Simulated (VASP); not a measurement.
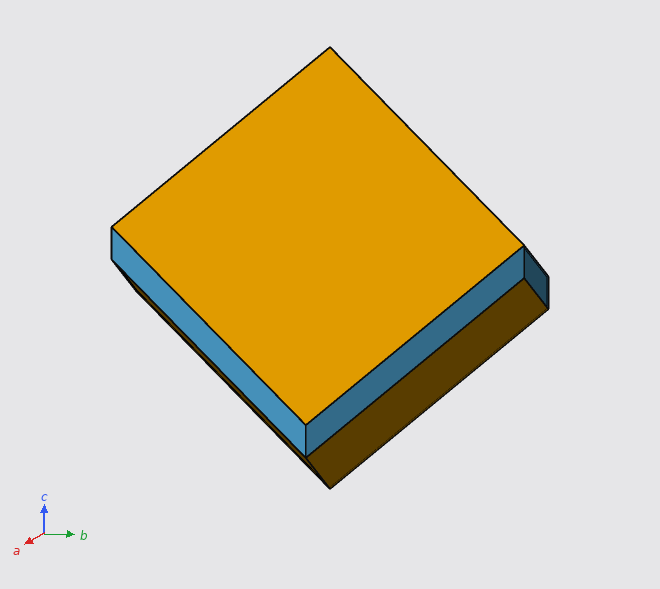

Crystal habit computed by the BFDH rule (growth rate of a face proportional to 1/d, systematic absences taken into account). This is a geometric estimate, not an energy calculation. Faces of one form share a colour. Cell of Te: space group R-3m (No. 166), a = 4.612 Å, b = 4.612 Å, c = 5.073 Å, α = 90.00°, β = 90.00°, γ = 120.00°. Source: a cell listed in the Materials Project, as set up for an electronic-structure calculation. Forms under 0.4 % of the area are left out.

Question: Index the forms that can be seen.

Answer: yellow: {101} (d = 3.14 Å, 90 % of the area); blue: {110} (d = 2.31 Å, 10 % of the area).

Cost: the PBE single point behind this took 26 s (wall time) on one MPI rank of AMD EPYC 7R43 (Zen 3). Launch command: `mpirun -np 1 vasp_std > vasp.out`. The host was shared, so the time is rough.
